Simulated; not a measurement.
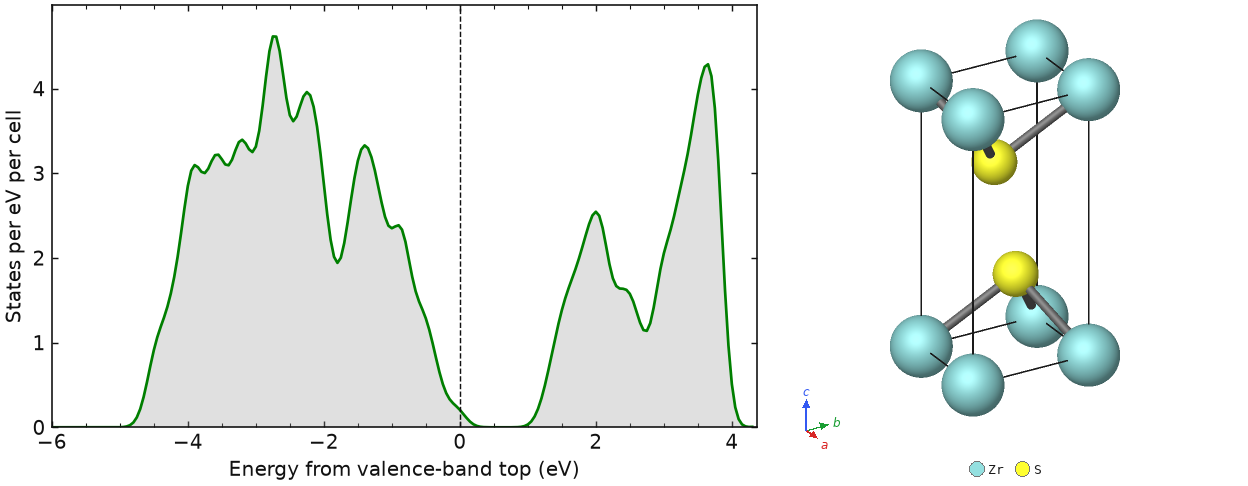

Describe the figure.

Density of states of ZrS$_{2}$, space group P-3m1, 3 atoms in the cell, beside the structure. Computed with an electronic-structure code: DFT, r2SCAN, plane waves, PAW, no spin polarisation, 12×12×4 k mesh, 500 eV cutoff. Energies are counted from the top of the valence band. The curve is built from the levels of the k mesh with Gaussians 0.3 eV wide, which also blur the band edges.

There is a gap; over the k points computed it is 1.18 eV (indirect; the smallest direct gap is 1.81 eV). The upper group of valence states starts about 4.6 eV under the valence-band top, with a gap beneath it; it holds about 12 electrons a cell. Within the window shown, the tallest peak of the filled states lies 2.7 eV under the valence-band top, at about 4.6 states per eV and cell.

Timing: the r2SCAN single point behind this (3 atoms in its input) needed 3.2 s on 4 threads of Intel Xeon Platinum 8259CL (Skylake/Cascade Lake). The host was shared, and the program was a development build.
